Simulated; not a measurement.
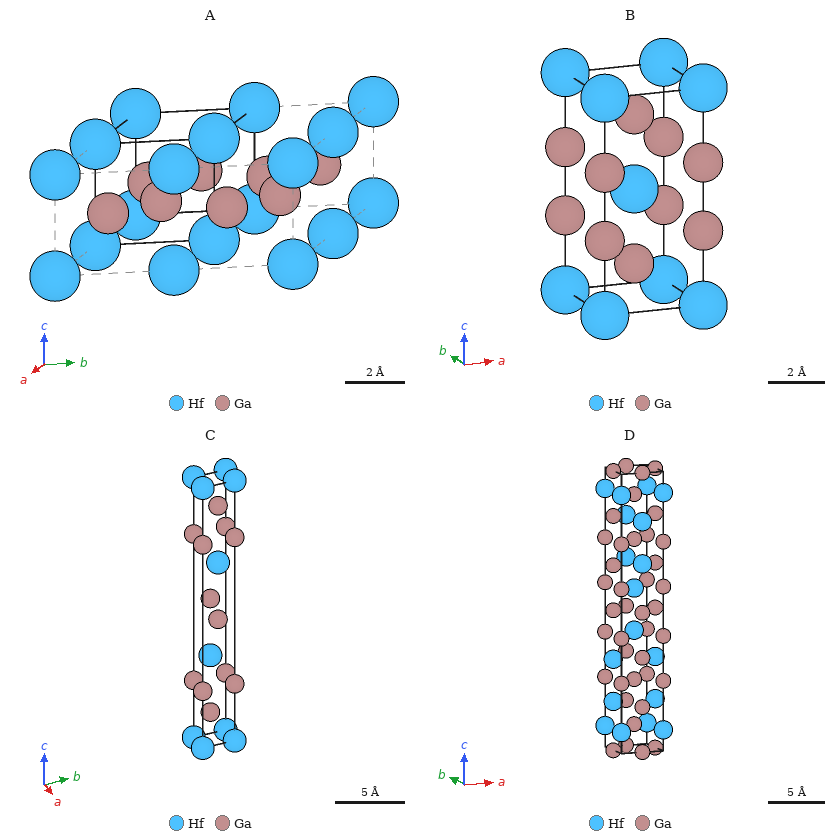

Four structures of HfGa2, each relaxed to rest (conventional cells in solid outline, small ones repeated, each panel with its own scale). Method: DFT PBE, scalar-relativistic, plane waves, PAW, without spin polarisation.

What are the structures shown?

Answer. A: AlB₂ type, P6/mmm; B: 6 atoms a cell on a body-centred tetragonal lattice, I4/mmm; C: 9 atoms a cell on a rhombohedral (trigonal R) lattice, R-3m; D: 24 atoms a cell on a body-centred tetragonal lattice, I4_1/amd.

Rank them by energy, lowest first.

Answer. D, then A (+154 meV/atom), C (+253 meV/atom) and B (+427 meV/atom), energies at zero smearing.

Collect the results in a table.

Answer.
| panel | structure | E − E(lowest) (meV/atom) | volume (Å³/atom) | gap (eV) |
| --- | --- | --- | --- | --- |
| D | I4_1/amd | 0 | 17.7 | metal |
| A | P6/mmm | 154 | 17.6 | metal |
| C | R-3m | 253 | 18.7 | metal |
| B | I4/mmm | 427 | 19.2 | metal |

Some of these may be structure types tried for this composition rather than known phases, and the most stable form need not be among them. Gaps are taken on the k-mesh or band path of each run.

Timing: 4 timed runs behind this (PBE cell relaxation; inputs of 3 to 12 atoms) took 47 s to 7 min of wall time each, on 1 to 4 threads of Arm Neoverse V1 or Intel Xeon 6975P-C (Granite Rapids), where recorded. Some hosts were shared, so the times are rough. The program was a development build.
